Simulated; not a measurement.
**Run report: Ta, nudged elastic band (part 3 of 3)**

The same run, continued: Ta (defect cell, 17 atoms in the cell); DFT PBE, scalar-relativistic, plane waves, PAW, no spin polarisation; cutoff 420 eV, 4×4×4 k-mesh, Gaussian smearing of 0.1 eV. The structure derives from a Materials Project entry. It belongs to a series of runs on one base structure; here: climbing-image band for the jump of Ta by 1.29 A.

Geometry of the input (Å; fractional positions):
```
6.6381  0.0000  0.0000
0.0000  6.6381  0.0000
0.0000  0.0000  6.6381
Ta 0.0019  0.0000  0.0005
Ta 0.5990  -0.0862  -0.1005
Ta 0.0105  0.4963  0.0052
Ta -0.0128  -0.0099  0.5125
Ta 0.1880  0.2801  0.3134
Ta 0.5006  0.5077  -0.0005
Ta 0.4996  0.0001  0.4975
Ta 0.7588  0.2477  0.2499
Ta -0.0001  0.5111  0.4994
Ta 0.2501  0.7517  0.2501
Ta 0.2504  0.2477  0.7408
Ta 0.4960  0.4976  0.4904
Ta 0.7484  0.7501  0.2519
Ta 0.7479  0.2616  0.7521
Ta 0.2472  0.7500  0.7518
Ta 0.7874  0.6912  0.7152
Ta 0.4022  0.1187  0.0972
```

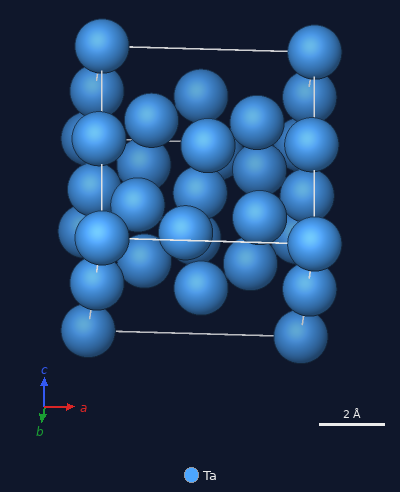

Figure 1. The starting structure (spheres-only view of the cell of the calculation, seen at an oblique angle). An atom can appear more than once, as a periodic image.

### Output, continued
```
  k-point 31: bands = ["-47.4834", "-47.4578", "-47.4195", "-47.4124", "-47.4092", "-47.4005", "-47.3778", "-47.2820", "-47.2591", "-47.2322", "-47.2086", "-47.1756", "-47.1208", "-47.0555", "-47.0271", "-46.9610", "-46.8582", "-15.7613", "-15.1900", "-14.8396", "-14.7630", "-14.6901", "-14.5978", "-14.4596", "-14.3932", "-14.3607", "-14.3408", "-14.3240", "-14.3049", "-14.2818", "-14.2447", "-14.2255", "-14.2008", "-14.1737", "-14.1198", "-14.0992", "-13.9939", "-13.9796", "-13.9637", "-13.9326", "-13.9001", "-13.8403", "-13.8151", "-13.7893", "-13.7661", "-13.7243", "-13.7142", "-13.6816", "-13.6665", "-13.6432", "-13.6266", "-13.5829", "-13.5567", "-13.5452", "-13.5169", "-13.5000", "-13.4785", "-13.4508", "-13.3990", "-13.3712", "-13.3481", "-13.3040", "-13.2108", "-13.0898", "-13.0570", "-12.8430", "-12.7007", "-12.5331", "12.5580", "13.7465", "15.0562", "15.1918", "15.2519", "15.2678", "15.5038", "15.6421", "15.8283", "15.9152", "16.0160", "16.1239", "16.1813", "16.3540", "16.4732", "16.6809", "16.8374", "17.0830", "17.1651", "17.3360", "17.4369", "17.5899", "17.7309", "17.9484", "17.9992", "18.1514", "18.2734", "18.4008", "18.4858", "18.5784", "18.7134", "18.8104", "18.8907", "19.1036", "19.2392", "19.3000", "19.3716", "19.4367", "19.5156", "19.5298", "19.7043", "19.7504", "19.9225", "20.0277", "20.2184", "20.3172", "20.3896", "20.5740", "20.8166", "21.0893", "21.2308", "21.3276", "21.4632", "21.6586", "21.8711", "22.0777", "22.1543", "22.2579", "22.4715", "22.7183", "22.8163", "22.9622", "23.0339", "23.1595", "23.3734"]
this run last wrote the band of iteration 14 to [file]
--- NEB band (7 images, 14 band iterations, 478 SCF iterations) ---
  forward barrier  = 0.519927 eV
  backward barrier = 0.519927 eV
  lagrangian_above_aufbau_ev (what the smearing adds, to first order; not taken off the barriers): saddle image -0.032470 eV, end points -0.039041 and -0.039041 eV
  climbing image's point = of an order that was not read
  energies are F+E_penalty+E_count in eV, relative to image 0
  image     s (Å)  Δ vs image 0  max|band force component| (eV/Å)
      0    0.0000      0.000000                                 —
      1    0.4735      0.033797                          3.198e-2
      2    0.9467      0.296542                          1.938e-2
  *   3    1.4198      0.519927                          2.971e-2
      4    1.8929      0.296542                          1.939e-2
      5    2.3661      0.033797                          3.199e-2
      6    2.8396      0.000000                                 —
  climbing-image geometry (image 3):
  cell:  # Å, volume = 292.5070 Å³
    - [6.6381247818, 0.0, 0.0]
    - [0.0, 6.6381247818, 0.0]
    - [0.0, 0.0, 6.6381247818]
  atoms:
    - { symbol: Ta, position: [-0.0065149237876683235, -0.0024337830556099764, 1.758285729266814e-8] }
    - { symbol: Ta, position: [0.6021545581950075, -0.1036735877616749, -7.013660128600556e-9] }
    - { symbol: Ta, position: [0.016721590170466042, 0.48275331981092556, 1.1895216644363754e-8] }
    - { symbol: Ta, position: [-0.006786110055970897, -0.007686458455916006, 0.49999998115787136] }
    - { symbol: Ta, position: [0.22499247524169597, 0.27389073115506124, 0.3038214082860073] }
    - { symbol: Ta, position: [0.5021739539645762, 0.5066377790264167, 8.229123651245434e-9] }
    - { symbol: Ta, position: [0.5069034062839476, -0.007418927111152994, 0.5000000005002538] }
    - { symbol: Ta, position: [0.7437718076786102, 0.24319303295735648, 0.2491354293333671] }
    - { symbol: Ta, position: [-0.007851238942622239, 0.5069092091934833, 0.49999999134777307] }
    - { symbol: Ta, position: [0.2561348829568578, 0.7557051278531369, 0.2494250524095117] }
    - { symbol: Ta, position: [0.2249924871759563, 0.273890722835569, 0.696178592627751] }
    - { symbol: Ta, position: [0.5068776345902878, 0.5059228083341575, 0.499999986939493] }
    - { symbol: Ta, position: [0.7766377927888778, 0.7228859191255264, 0.2729611959342475] }
    - { symbol: Ta, position: [0.7437718011663008, 0.243193041726696, 0.7508645766138748] }
    - { symbol: Ta, position: [0.25613488892767633, 0.7557051262631327, 0.7505749506849196] }
    - { symbol: Ta, position: [0.7766377951601007, 0.7228859188504178, 0.727038788969332] }
    - { symbol: Ta, position: [0.35831219088590127, 0.14302172515247533, 1.450206103584733e-8] }
```

### The last band as extended XYZ (Å, eV, eV/Å)
```
17
Lattice="6.6381 0.0000 0.0000 0.0000 6.6381 0.0000 0.0000 0.0000 6.6381" Properties=species:S:1:pos:R:3:forces:R:3 image=0 energy=-168840.76397
Ta    0.0126    0.0002    0.0031   -0.0023   0.0020  -0.0005
Ta    3.9763   -0.5722   -0.6674   -0.0001   0.0023  -0.0019
Ta    0.0696    3.2944    0.0343    0.0058  -0.0038   0.0001
Ta   -0.0852   -0.0660    3.4022   -0.0011   0.0019   0.0002
Ta    1.2479    1.8592    2.0807   -0.0066   0.0015  -0.0022
Ta    3.3230    3.3699   -0.0035   -0.0024   0.0017  -0.0016
Ta    3.3163    0.0008    3.3026   -0.0005  -0.0017   0.0087
Ta    5.0372    1.6439    1.6589    0.0053   0.0029  -0.0023
Ta   -0.0009    3.3929    3.3151    0.0049  -0.0039  -0.0048
Ta    1.6604    4.9896    1.6602    0.0002  -0.0019  -0.0010
Ta    1.6621    1.6444    4.9176   -0.0007  -0.0012  -0.0023
Ta    3.2923    3.3030    3.2554   -0.0013   0.0041   0.0047
Ta    4.9682    4.9790    1.6721   -0.0031  -0.0023   0.0031
Ta    4.9648    1.7364    4.9927    0.0035  -0.0031   0.0038
Ta    1.6413    4.9784    4.9904    0.0043  -0.0010   0.0016
Ta    5.2269    4.5886    4.7474   -0.0079   0.0004  -0.0049
Ta    2.6696    0.7881    0.6449    0.0020   0.0021  -0.0009
17
Lattice="6.6381 0.0000 0.0000 0.0000 6.6381 0.0000 0.0000 0.0000 6.6381" Properties=species:S:1:pos:R:3:forces:R:3 image=1 energy=-168840.73017
Ta   -0.0246   -0.0268   -0.0228   -0.0039   0.0033   0.0004
Ta    3.9290   -0.6279   -0.4696   -0.0036   0.0265  -0.0704
Ta    0.0565    3.2530   -0.0098   -0.0067   0.0076  -0.0059
Ta    0.0021   -0.0343    3.2916    0.0120   0.0138  -0.0028
Ta    1.3243    2.0237    2.1217   -0.0280   0.0185   0.0060
Ta    3.3403    3.3293   -0.0215   -0.0031  -0.0008   0.0107
Ta    3.3382   -0.0230    3.2806    0.0078  -0.0065   0.0024
Ta    5.0000    1.6248    1.6355    0.0229   0.0179   0.0074
Ta   -0.0748    3.3793    3.3827   -0.0130   0.0019   0.0011
Ta    1.6924    4.9449    1.6348    0.0000  -0.0354   0.0036
Ta    1.6651    1.6504    4.8532    0.0132  -0.0096   0.0279
Ta    3.3642    3.3255    3.3120   -0.0102  -0.0044  -0.0051
Ta    5.0344    4.9197    1.6995   -0.0316   0.0302  -0.0211
Ta    4.9656    1.6431    4.9723    0.0143   0.0019  -0.0073
Ta    1.6632    4.9879    4.9713   -0.0124  -0.0055  -0.0059
Ta    5.2202    4.7531    4.7416   -0.0024  -0.0056  -0.0451
Ta    2.4862    0.8082    0.5743    0.0447  -0.0537   0.1041
17
Lattice="6.6381 0.0000 0.0000 0.0000 6.6381 0.0000 0.0000 0.0000 6.6381" Properties=species:S:1:pos:R:3:forces:R:3 image=2 energy=-168840.46743
Ta   -0.0341   -0.0231   -0.0151    0.0221  -0.0119  -0.0312
Ta    3.9861   -0.6725   -0.2404   -0.0217   0.0270  -0.4725
Ta    0.0924    3.2238   -0.0057   -0.0316   0.0308  -0.0183
Ta   -0.0304   -0.0463    3.3143    0.0299   0.0102  -0.0125
Ta    1.3821    1.9291    2.0839   -0.2169   0.2197   0.1002
Ta    3.3391    3.3520   -0.0157    0.0001  -0.0185  -0.0317
Ta    3.3520   -0.0359    3.2778   -0.0356   0.0229  -0.0816
Ta    4.9593    1.6169    1.6447    0.0370   0.0070  -0.0276
Ta   -0.0573    3.3710    3.3585   -0.0023   0.0131   0.0682
Ta    1.6978    4.9956    1.6457   -0.0037  -0.0354  -0.0384
Ta    1.5831    1.7310    4.7314    0.1581  -0.1519   0.1944
Ta    3.3602    3.3442    3.3132   -0.0114  -0.0305  -0.0162
Ta    5.1148    4.8383    1.7630   -0.0695   0.0770  -0.0846
Ta    4.9357    1.6185    4.9802   -0.0042   0.0021  -0.0113
Ta    1.6968    5.0171    4.9782   -0.0049   0.0088  -0.0038
Ta    5.1862    4.7673    4.7768    0.0674  -0.0688  -0.0823
Ta    2.4186    0.9038    0.2972    0.0873  -0.1017   0.5493
17
Lattice="6.6381 0.0000 0.0000 0.0000 6.6381 0.0000 0.0000 0.0000 6.6381" Properties=species:S:1:pos:R:3:forces:R:3 image=3 energy=-168840.24404
Ta   -0.0432   -0.0162    0.0000    0.0017  -0.0078   0.0000
Ta    3.9972   -0.6882    0.0000    0.0297  -0.0087   0.0000
Ta    0.1110    3.2046    0.0000    0.0036   0.0030   0.0000
Ta   -0.0450   -0.0510    3.3191    0.0007   0.0011   0.0000
Ta    1.4935    1.8181    2.0168   -0.0036   0.0089   0.0092
Ta    3.3335    3.3631    0.0000   -0.0096   0.0026   0.0000
Ta    3.3649   -0.0492    3.3191   -0.0110  -0.0052   0.0000
Ta    4.9372    1.6143    1.6538    0.0003  -0.0010   0.0014
Ta   -0.0521    3.3649    3.3191    0.0022   0.0083   0.0000
Ta    1.7003    5.0165    1.6557   -0.0004   0.0004  -0.0013
Ta    1.4935    1.8181    4.6213   -0.0036   0.0089  -0.0092
Ta    3.3647    3.3584    3.3191   -0.0006  -0.0017   0.0000
Ta    5.1554    4.7986    1.8119    0.0026  -0.0018   0.0001
Ta    4.9372    1.6143    4.9843    0.0003  -0.0010  -0.0014
Ta    1.7003    5.0165    4.9824   -0.0004   0.0004   0.0013
Ta    5.1554    4.7986    4.8262    0.0026  -0.0018  -0.0001
Ta    2.3785    0.9494    0.0000   -0.0147  -0.0045   0.0000
17
Lattice="6.6381 0.0000 0.0000 0.0000 6.6381 0.0000 0.0000 0.0000 6.6381" Properties=species:S:1:pos:R:3:forces:R:3 image=4 energy=-168840.46743
Ta   -0.0341   -0.0231    0.0151    0.0221  -0.0119   0.0312
Ta    3.9861   -0.6725    0.2404   -0.0217   0.0270   0.4725
Ta    0.0924    3.2238    0.0057   -0.0316   0.0308   0.0183
Ta   -0.0304   -0.0463    3.3238    0.0299   0.0102   0.0125
Ta    1.5831    1.7310    1.9067    0.1581  -0.1519  -0.1944
Ta    3.3391    3.3520    0.0157    0.0001  -0.0185   0.0317
Ta    3.3520   -0.0359    3.3603   -0.0356   0.0229   0.0816
Ta    4.9357    1.6185    1.6580   -0.0042   0.0021   0.0114
Ta   -0.0573    3.3710    3.2796   -0.0023   0.0131  -0.0682
Ta    1.6968    5.0171    1.6599   -0.0049   0.0088   0.0038
Ta    1.3821    1.9291    4.5542   -0.2169   0.2197  -0.1002
Ta    3.3602    3.3442    3.3249   -0.0114  -0.0305   0.0162
Ta    5.1862    4.7673    1.8613    0.0674  -0.0688   0.0823
Ta    4.9593    1.6169    4.9934    0.0370   0.0070   0.0276
Ta    1.6978    4.9956    4.9925   -0.0037  -0.0354   0.0384
Ta    5.1148    4.8383    4.8752   -0.0695   0.0770   0.0846
Ta    2.4186    0.9038   -0.2972    0.0873  -0.1017  -0.5493
17
Lattice="6.6381 0.0000 0.0000 0.0000 6.6381 0.0000 0.0000 0.0000 6.6381" Properties=species:S:1:pos:R:3:forces:R:3 image=5 energy=-168840.73017
Ta   -0.0246   -0.0268    0.0228   -0.0039   0.0033  -0.0004
Ta    3.9290   -0.6279    0.4696   -0.0036   0.0265   0.0704
Ta    0.0565    3.2530    0.0098   -0.0067   0.0076   0.0059
Ta    0.0021   -0.0343    3.3465    0.0120   0.0138   0.0028
Ta    1.6651    1.6504    1.7850    0.0132  -0.0096  -0.0279
Ta    3.3403    3.3293    0.0215   -0.0031  -0.0008  -0.0107
Ta    3.3382   -0.0230    3.3575    0.0078  -0.0065  -0.0024
Ta    4.9656    1.6431    1.6658    0.0143   0.0019   0.0073
Ta   -0.0748    3.3793    3.2554   -0.0130   0.0019  -0.0011
Ta    1.6632    4.9879    1.6668   -0.0124  -0.0055   0.0059
Ta    1.3243    2.0237    4.5164   -0.0280   0.0185  -0.0060
Ta    3.3642    3.3255    3.3262   -0.0102  -0.0044   0.0051
Ta    5.2202    4.7531    1.8965   -0.0024  -0.0056   0.0451
Ta    5.0000    1.6248    5.0026    0.0229   0.0179  -0.0074
Ta    1.6924    4.9449    5.0033    0.0000  -0.0354  -0.0036
Ta    5.0344    4.9197    4.9387   -0.0316   0.0302   0.0211
Ta    2.4862    0.8082   -0.5743    0.0447  -0.0537  -0.1041
17
Lattice="6.6381 0.0000 0.0000 0.0000 6.6381 0.0000 0.0000 0.0000 6.6381" Properties=species:S:1:pos:R:3:forces:R:3 image=6 energy=-168840.76397
Ta    0.0126    0.0002   -0.0031   -0.0023   0.0020   0.0005
Ta    3.9763   -0.5722    0.6674   -0.0001   0.0023   0.0019
Ta    0.0696    3.2944   -0.0343    0.0058  -0.0038  -0.0001
Ta   -0.0852   -0.0660    3.2359   -0.0011   0.0019  -0.0002
Ta    1.6621    1.6444    1.7205   -0.0007  -0.0012   0.0023
Ta    3.3230    3.3699    0.0035   -0.0024   0.0017   0.0016
Ta    3.3163    0.0008    3.3355   -0.0005  -0.0017  -0.0087
Ta    4.9648    1.7364    1.6454    0.0035  -0.0031  -0.0038
Ta   -0.0009    3.3929    3.3231    0.0049  -0.0039   0.0048
Ta    1.6413    4.9784    1.6478    0.0043  -0.0010  -0.0016
Ta    1.2479    1.8592    4.5575   -0.0066   0.0015   0.0022
Ta    3.2923    3.3030    3.3828   -0.0013   0.0041  -0.0047
Ta    5.2269    4.5886    1.8907   -0.0079   0.0004   0.0049
Ta    5.0372    1.6439    4.9793    0.0053   0.0029   0.0023
Ta    1.6604    4.9896    4.9779    0.0002  -0.0019   0.0010
Ta    4.9682    4.9790    4.9660   -0.0031  -0.0023  -0.0031
Ta    2.6696    0.7881   -0.6449    0.0020   0.0021   0.0009
```

### Summary

| quantity | value |
| --- | --- |
| outcome | converged |
| highest image above the start | 0.520 eV |
| highest image above the end | 0.520 eV |
| electrons treated | 221 |
| hardware | 4 threads of Intel Xeon (Granite Rapids), 32 GiB of memory available, shared host |
| wall time | 27 min (CPU time 68 min) |
| peak memory | 4.8 GiB |

### Remarks

Spin–orbit coupling is left out, which matters for Ta. Whether the highest image is a saddle point, and of what order, was not checked.
